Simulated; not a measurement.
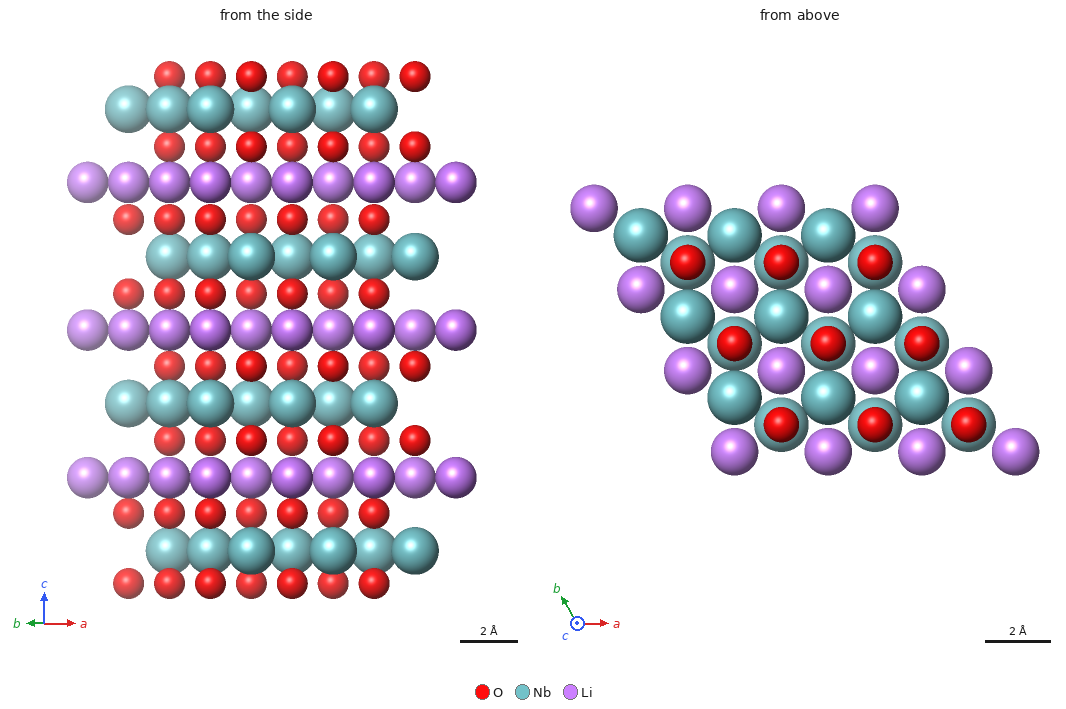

A spheres-only picture of a periodic slab, seen from the side and from above. The surface normal points up in side views; the vacuum is left out. 3×3 cells are drawn in the plane, with atoms at the edges repeated.

The cell holds 3 Li, 4 Nb, 8 O. The slab was cut from bulk LiNbO2 (P6_3/mmc).

With which atoms do the two faces end?

Answer. The top face ends in O, the bottom face in O. The two faces are alike.

How far apart are the outermost atoms along the normal?

Answer. About 18 Å from the lowest to the highest atom.

What is the orientation of the surface?

Answer. (0 0 1).

The structure comes from a structure as deposited in the Crystallography Open Database, from which, or from its relaxed cell, a slab was cut. The atoms were relaxed in a fixed cell with DFT PBEsol, scalar-relativistic, plane waves, PAW.

The PBEsol relaxation behind this (15 atoms in its input) took 58 s of wall time on 2 threads of Intel Xeon Platinum 8259CL (Skylake/Cascade Lake), with a peak memory of 0.68 GiB. The host was shared, so the time is rough. The program was a development build.
